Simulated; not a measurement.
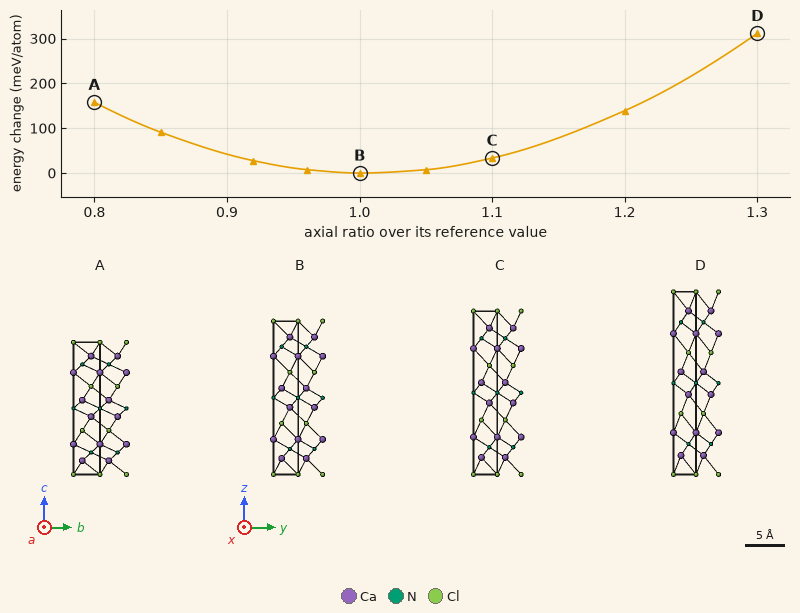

A crystal of Ca$_{2}$NCl (R-3m): the ratio of the cell's length along z to its lengths across, counted as 1 for the reference, is changed at fixed volume (a c/a path), with the atoms kept at their fractional coordinates. x, y and z are the Cartesian axes of the input. The lettered frames are marked on the plot. Style: ball-and-stick. Shown: the conventional cell (3 times the calculation's cell), repeated 2 × 2 × 1 with one cell outlined, along the a axis. Lengths and directions refer to the drawn axes.

Theory: DFT PBE, scalar-relativistic, plane waves, PAW. (plane-wave cutoff 420 eV; k-point mesh 9 × 9 × 9; occupations gaussian; smearing width 0.05 eV; no spin polarisation). Energies (free energies at the smearing named) are counted from the cell as listed in its source, which wasn't relaxed.

Q: Describe the profile.

A: The lowest computed point lies at the relative ratio 1.00 (0 meV/atom). At the ends of the scan the energy is 158 meV/atom (0.80) and 311 meV/atom (1.30). The unrelaxed reference is under a pressure of 0.8 GPa. The distortion keeps the space group R-3m. At the relative ratio 1.30 the cell of the drawing goes a 3.658 → 3.352 Å, b 3.658 → 3.352 Å, c 19.726 → 23.497 Å.

The computed points:

```
axial ratio over its reference value  energy change (meV/atom)
                                0.80                       158
                                0.85                        91
                                0.92                        28
                                0.96                         8
                                1.00                         0
                                1.05                         7
                                1.10                        33
                                1.20                       139
                                1.30                       311
```

Time and hardware: 9 of the runs behind this (PBE single point; inputs of 4 atoms) took 4.8 to 5.1 s of wall time each (median 5 s), on one thread (processor not recorded). The program was a development build.
